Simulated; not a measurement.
# Geometry relaxation of Rh (part 2 of 2)

Continued. System: Rh (slab, 3 atoms in the cell). Method: DFT PBE, scalar-relativistic, plane waves, PAW, PAW set soft_1, no spin polarisation; cutoff 420 eV, 11×11×1 k-mesh, Gaussian smearing of 0.1 eV. The structure derives from an entry of the Crystallography Open Database. The input holds or restrains some coordinates.

Geometry of the input (Å; fractional positions):
```
2.7083  0.0000  0.0000
0.0000  2.7083  0.0000
0.0000  0.0000  17.8301
Rh 0.5000  0.5000  0.3926
Rh 0.0000  0.0000  0.5000
Rh 0.5000  0.5000  0.6074
```

**The program's output, continued**
```
SCF iter   1: F=—  HF=-19206.671675 eV  |F-HF|=—  |Δ(HF+E_count)|=         —  Δρ=1.30e-5  dr2=6.03e-7  ethr=1.18e-9  p=-0.000 e·Å  D=-1.14e-4 V/Å  ΔV_dip=0.00 eV  dr2_dipole=4.49e-8  V_vac-E_F(+/−)=4.94/4.94 eV  ⟨swp⟩=1.0  Hψ=1806  notcnv=0
efield: sawtooth ramp at fractional position 0.9800 (handed on by an earlier solve), width 0.0400; the density the first Hamiltonian is built on has a dipole p = -0.000 e·Å; the dipole correction subtracts the counter field D = -1.14e-4 V/Å, which shifts the + side's vacuum level by +0.00 eV against the − side's; the planar-averaged density in the ramp window peaks in size at 1.6e-5 e/Å³
preconditioner: auto → LDOS  [metal: Δε(μ)=0.009 eV  Ē_g=5.303 eV  σ=0.100 eV  W_gap=0.05  n_scr=16 (ndim 8)  ℏωp=16.9 eV  f_vac=0.597  D(μ)=6.16/eV (n_scr^D=60)  β→1.0]
SCF iter   2: F=—  HF=-19206.671675 eV  |F-HF|=—  |Δ(HF+E_count)|=   3.54e-7  Δρ=9.32e-6  dr2=1.23e-7  ethr=1.18e-9  p=-0.000 e·Å  D=-1.21e-4 V/Å  ΔV_dip=0.00 eV  dr2_dipole=1.09e-9  V_vac-E_F(+/−)=4.94/4.94 eV  ⟨swp⟩=2.6  Hψ=933  notcnv=0
SCF iter   3: F=—  HF=-19206.671675 eV  |F-HF|=—  |Δ(HF+E_count)|=   6.26e-8  Δρ=6.07e-6  dr2=1.04e-7  ethr=1.96e-10  p=-0.000 e·Å  D=-1.21e-4 V/Å  ΔV_dip=0.00 eV  dr2_dipole=9.16e-13  V_vac-E_F(+/−)=4.94/4.94 eV  ⟨swp⟩=6.7  Hψ=2683  notcnv=0
SCF iter   4: F=-19206.671675 eV  HF=-19206.671675 eV  |F-HF|=1.45e-8  |Δ(HF+E_count)|=   2.56e-8  Δρ=1.57e-6  dr2=5.79e-9  ethr=1.96e-10  p=-0.000 e·Å  D=-1.22e-4 V/Å  ΔV_dip=0.00 eV  dr2_dipole=7.79e-11  V_vac-E_F(+/−)=4.94/4.94 eV  ⟨swp⟩=6.1  Hψ=2378  notcnv=0
SCF 4 converged in 4 iterations: F = -19206.671675 eV  dr2 = 5.79e-9
relax step   4: F+E_penalty+E_count = -19206.67167500 eV  Δ(F+E_penalty+E_count) = -6.206e-7 eV  max|allowed force component| = 2.166e-2 eV/Å  Δτ_max = 0.0000 Å  (4 SCF iters, accepted)
```

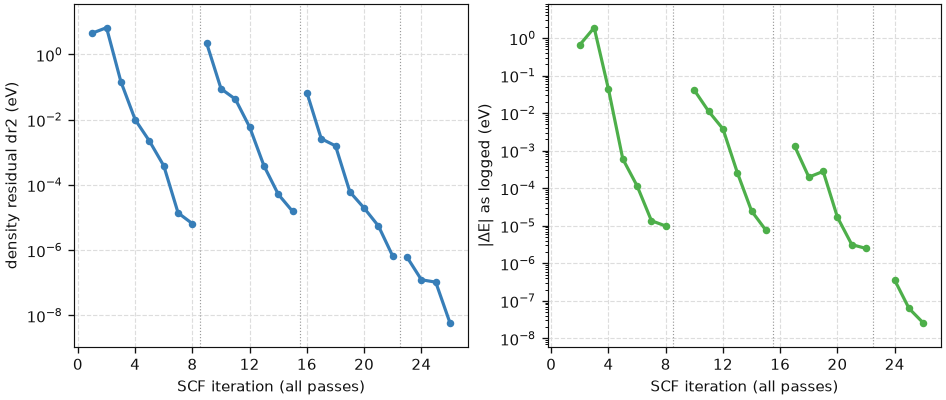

*Convergence of the self-consistent field: density residual dr2 and size of the energy change against the SCF iteration. The dotted lines part the SCF passes of the relaxation: geometry steps, rejected trials and re-solves on a re-selected basis.*

The passes take 8, 7, 7 and 4 iterations.

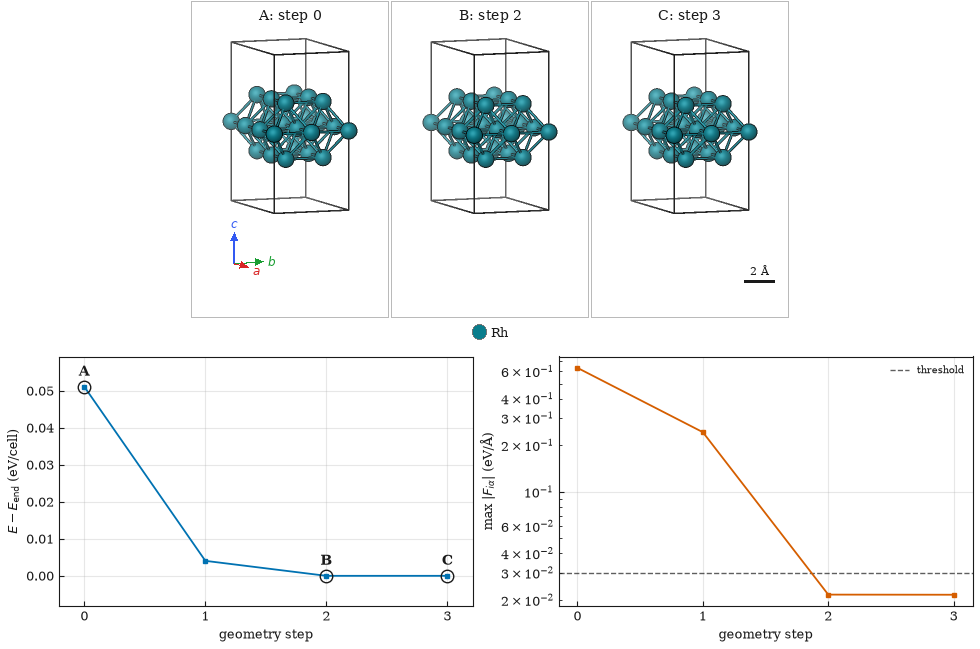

*Frames of the restrained relaxation (ball-and-stick view of the 3 × 2 repeat of the cell, with the vacuum cut short, seen slightly off an axis) above the curves, on which the letters mark them (the first geometry is step 0 here and step 1 in the log).*

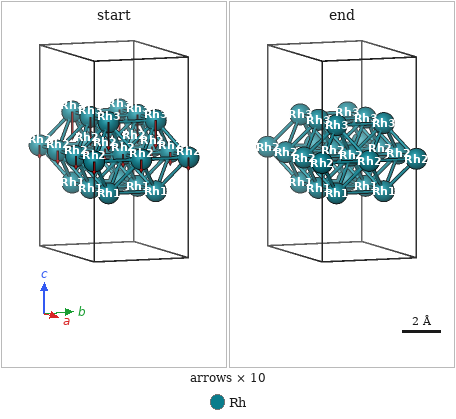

*Before (left) and after (right) the restrained relaxation, at one scale (ball-and-stick view of the 3 × 2 repeat of the cell, with the vacuum cut short, seen slightly off an axis). The red arrows give the displacements, magnified 10 times.*

The largest move is that of Rh3, 0.16 Å. The lattice vectors keep their values. Among the contacts that change: Rh1–Rh2 2.708 → 2.655 Å. After 3 geometry steps the energy has fallen by 51.1 meV per cell of the calculation. Largest force component: 0.63 eV/Å at the start, 0.022 eV/Å at the end. (Atoms are counted from 1 in the order of the input.)

```
SCF converged after 4 iterations
Free energy (F): -19206.671675 eV
Harris-Foulkes:  -19206.671675 eV  (|F-HF|=1.45e-8)
Internal energy: -19206.640850 eV  (E = F + TS)
E sigma→0 (E₀):  -19206.656263 eV
Entropy (-TS):   -0.030825 eV (-10.275 meV/atom)
Fermi energy:    3.710752 eV
Dipole field:    D = -0.000137 V/Å  (p = -0.000099 e·Å, saw-weighted, corrected)
Work function:   Φ+ = 4.9383 eV   Φ− = 4.9358 eV
Levels:          The Fermi level and band energies are counted from a zero that moves with the ramp; work functions are not
--- Per-component energies (eV) ---
  E_band       = -1186.922194
  E_kinetic    = 1607.734120
  E_local      = -51301.396781  (includes V_loc(G=0)·N_el)
  E_nonlocal   = 898.567720
  E_hartree    = 24615.357192
  E_xc         = -601.576595
  E_vxc        = -754.389716  (∫ρ·V_xc dr)
  E_paw        = -10811.055053  (= ΣΔE_a)
  E_vpaw       = -868.157916  (= ΣTr[D̂ρ^β])
  E_aug_tail   = 0.000152  (compensation charges beyond the density's cutoff)
  E_efield     = 0.000000  (sawtooth field / dipole correction)
  E_vefield    = -0.000541  (∫n·V_field dr)
  E_ewald      = 16385.728393
  E_smearing   = -0.030825  (= −TS)
  E_closure    = 0.000000  (closes the sum)
  Σ components = -19206.671675   (vs F -19206.671675, Δ=0.00e0)
--- Forces (eV/Å), atoms counted from 1 ---
  atom   1  Rh     0.00000000     0.00000000     0.00709460
  atom   2  Rh     0.00000000     0.00000000    -0.02165578
  atom   3  Rh    -0.00000000     0.00000000     0.01456457
  max |Σ_I F_I| component: 3.40e-6 eV/Å
--- Band table (eV; the first three rows and the last of 21) ---
  k-point 0: bands = ["-75.2300", "-74.5142", "-74.5076", "-43.1523", "-42.9484", "-42.9484", "-42.3404", "-42.2514", "-42.2514", "-42.2455", "-42.2314", "-42.2314", "-3.1604", "-1.8889", "-1.7973", "-1.1326", "-0.3456", "0.6321", "1.1714", "1.1714", "2.1504", "2.6276", "2.8398", "2.9364", "2.9364", "3.9021", "4.1069", "4.3259", "4.3637", "4.3637", "6.2123"]
  k-point 1: bands = ["-75.2269", "-74.5115", "-74.5052", "-43.1482", "-42.9833", "-42.9445", "-42.3323", "-42.2864", "-42.2603", "-42.2489", "-42.2382", "-42.2305", "-2.9629", "-1.7694", "-1.6302", "-0.9976", "-0.2430", "0.7299", "1.0372", "1.1959", "2.3132", "2.4462", "2.5154", "2.6689", "3.2033", "3.6866", "3.7848", "4.2118", "4.4602", "4.6014", "6.8695"]
  k-point 2: bands = ["-75.2184", "-74.5042", "-74.4989", "-43.1390", "-43.0731", "-42.9340", "-42.3544", "-42.3503", "-42.2973", "-42.2460", "-42.2423", "-42.2280", "-2.4639", "-1.5163", "-1.0811", "-0.9463", "0.3378", "0.8896", "0.9999", "1.2442", "1.9530", "1.9843", "2.3138", "2.7768", "3.2445", "3.2542", "3.3383", "4.0441", "4.5151", "5.4653", "7.9440"]
  k-point 20: bands = ["-75.1572", "-74.4479", "-74.4443", "-43.2889", "-43.2884", "-43.0016", "-42.5680", "-42.5629", "-42.5261", "-42.5230", "-42.2676", "-42.2624", "-2.0040", "-1.4890", "-1.4123", "-1.4069", "-0.4776", "0.7735", "0.7922", "3.0254", "3.4608", "3.4632", "3.6675", "3.9516", "4.2761", "4.8333", "4.9717", "8.0532", "8.9700", "11.3977", "12.4819"]
--- Relaxed structure (4 steps of the walk, 4 accepted, 0 SCFs on fresh bases) ---
  F+E_penalty+E_count = -19206.67167500 eV   max|allowed force component| = 2.166e-2 eV/Å
  atoms:
    - { symbol: Rh, position: [0.5, 0.5, 0.3925944368] }
    - { symbol: Rh, position: [-6.222327496189616e-35, 0.0, 0.4957007218109307] }
    - { symbol: Rh, position: [0.5, 0.5, 0.5986358155050013] }
```

**Trajectory as extended XYZ (Å, eV, eV/Å), 4 frames, from step=1 to step=4**
```
3
Lattice="2.7083 0.0000 0.0000 0.0000 2.7083 0.0000 0.0000 0.0000 17.8301" Properties=species:S:1:pos:R:3:forces:R:3 step=1 energy=-19206.62057
Rh    1.3541    1.3541    7.0000    0.0000   0.0000   0.6323
Rh    0.0000    0.0000    8.9151    0.0000   0.0000   0.0000
Rh    1.3541    1.3541   10.8301    0.0000   0.0000  -0.6322
3
Lattice="2.7083 0.0000 0.0000 0.0000 2.7083 0.0000 0.0000 0.0000 17.8301" Properties=species:S:1:pos:R:3:forces:R:3 step=2 energy=-19206.66762
Rh    1.3541    1.3541    7.0000    0.0000   0.0000  -0.1296
Rh    0.0000    0.0000    8.8250    0.0000   0.0000  -0.1140
Rh    1.3541    1.3541   10.6351    0.0000   0.0000   0.2429
3
Lattice="2.7083 0.0000 0.0000 0.0000 2.7083 0.0000 0.0000 0.0000 17.8301" Properties=species:S:1:pos:R:3:forces:R:3 step=3 energy=-19206.67167
Rh    1.3541    1.3541    7.0000    0.0000   0.0000   0.0069
Rh    0.0000    0.0000    8.8384    0.0000   0.0000  -0.0217
Rh    1.3541    1.3541   10.6737    0.0000   0.0000   0.0146
3
Lattice="2.7083 0.0000 0.0000 0.0000 2.7083 0.0000 0.0000 0.0000 17.8301" Properties=species:S:1:pos:R:3:forces:R:3 step=4 energy=-19206.67168
Rh    1.3541    1.3541    7.0000    0.0000   0.0000   0.0071
Rh    0.0000    0.0000    8.8384    0.0000   0.0000  -0.0217
Rh    1.3541    1.3541   10.6737    0.0000   0.0000   0.0146
```

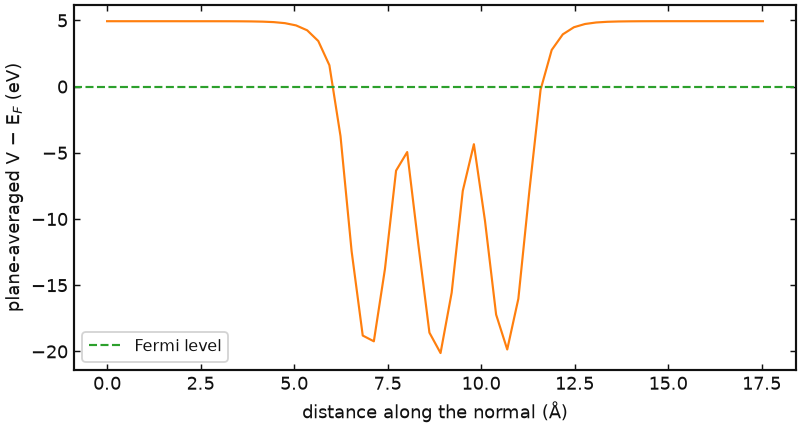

*Plane average of the electrostatic potential energy of an electron across the cell, from the Fermi level.*

The vacuum level lies 4.94 eV above the Fermi level.

**Results in brief**

- outcome: converged under the restraints of the input
- electrons treated: 51
- free energy: −19206.6717 eV
- work function, top face: 4.94 eV
- work function, bottom face: 4.94 eV
- Fermi energy: 3.711 eV
- gap on the k-point mesh: none (metallic)
- final volume: 130.78 Å³
- work function (upper face): 4.94 eV
- largest force (length of the vector) at the end, held atoms and coordinates included: 0.022 eV/Å
- wall time: 7 s (CPU time 27 s)
- peak memory: 0.42 GiB

**Remarks**

Warnings of the run: the density in the vacuum is higher than it should be, so vacuum levels may be off.

Hardware used: 4 threads of Arm Neoverse V2. The host was shared, and the program was a development build.
